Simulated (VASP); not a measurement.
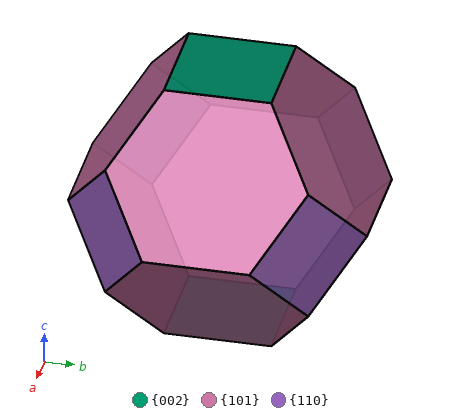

ZrO₂, space group P4_2/nmc (No. 137), a = 3.620 Å, b = 3.620 Å, c = 5.275 Å, α = 90.00°, β = 90.00°, γ = 90.00°. BFDH (Bravais–Friedel–Donnay–Harker) growth shape, computed from the cell and space group alone: each face lies at a distance from the centre proportional to 1/d(hkl), with d taken for the first order that the space group does not extinguish. It ignores bonding, solvent and kinetics. Source: coordinates from a relaxation with VASP Kohn-Sham DFT of a periodic cell, PBE, VASP PAW PBE potentials, gw (VASP 6.6.1). Forms under 0.4 % of the area are left out.

> Why is the form written {002} rather than {001}?

The reflection 001 is extinguished by the screw axis (and also by a glide plane) of P4_2/nmc: equivalent layers repeat every d/2 = 2.638 Å, and the rule uses that shorter spacing.

> Describe the habit.

It is roughly equant (blocky). Widths along a, b and c stand as 1.00 : 1.00 : 0.93.

> How many faces does the whole crystal have, by form?

14 faces: 8 of {101}, 4 of {110} and 2 of {002}.

> List the forms with their spacings and shares.

```
 form  faces  d (Å)  share of area (%)
{101}      8  2.985               77.5
{110}      4  2.560               13.9
{002}      2  2.638                8.5
```

Timing: the PBE cell relaxation behind this (6 atoms in its input) took 11 min (wall time) on one MPI rank of Intel Xeon 6975P-C (Granite Rapids). The command was `mpirun -np 1 vasp_std > vasp.out`. The host was shared, so the time is rough.
